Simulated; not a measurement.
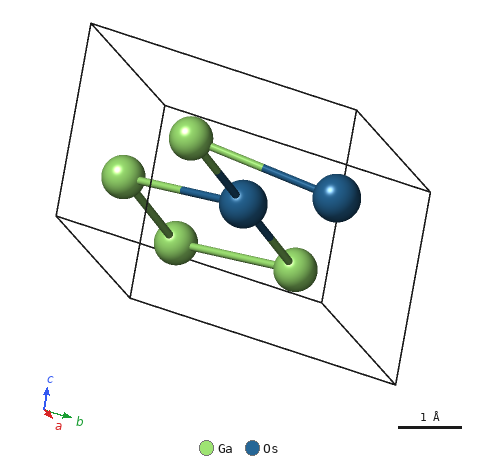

Crystal structure, ball-and-stick style, seen slightly off an axis. The simulation cell is drawn as a box.

The run was set up as follows:
```yaml
crystal:
  lattice:
    - [0.0, 4.1039622429, 4.3471991246]
    - [2.3567965041, 0.0, 4.3471991246]
    - [2.3567965041, 4.1039622429, 0.0]
  atoms:
    - { symbol: Ga, position: [0.4173380472, 0.0826619528, 0.4173380472] }
    - { symbol: Ga, position: [0.0826619528, 0.4173380472, 0.0826619528] }
    - { symbol: Ga, position: [0.8326619528, 0.1673380472, 0.8326619528] }
    - { symbol: Ga, position: [0.1673380472, 0.8326619528, 0.1673380472] }
    - { symbol: Os, position: [0.75, 0.75, 0.75] }
    - { symbol: Os, position: [0.5, 0.5, 0.5] }
kpoints:
  mp_grid: { grid: [6, 6, 6] }
hamiltonian:
  xc: pbesol
scf:
  occupations: { method: fixed }
phonons:
  method: dfpt
  dielectric: true
  qpoints: [[0, 0, 0]]
  rigid_motions: translations
```
Run as:
```sh
dft run input.yaml --threads 4 --pin off --max-ram 5529MiB --backend cpu --events-out ev --progress --plain --runs-dir out
```

Calculation details: DFT, PBEsol, plane waves, PAW; wavefunction cutoff 420 eV, a 6×6×6 grid in reciprocal space, no spin polarisation.

> What is the electronic character?

A semiconductor at this level, with a gap of 0.73 eV, indirect; the smallest direct gap is 0.93 eV.

> What value of the electronic dielectric constant results?

ε∞ averages 23.9.

The starting point was a structure listed in the Materials Project. Earlier steps of the study, as a rule a relaxation of our own, may have changed the cell and positions, so they can lie some per cent off the listed ones. It was the input of a calculation with the program.

Cost: the PBEsol phonon run behind this took 94 s of wall time on 4 threads of AMD EPYC 9R45 (Zen 5), with a peak memory of 2.3 GiB. The host was shared with other jobs. The program was a development build.
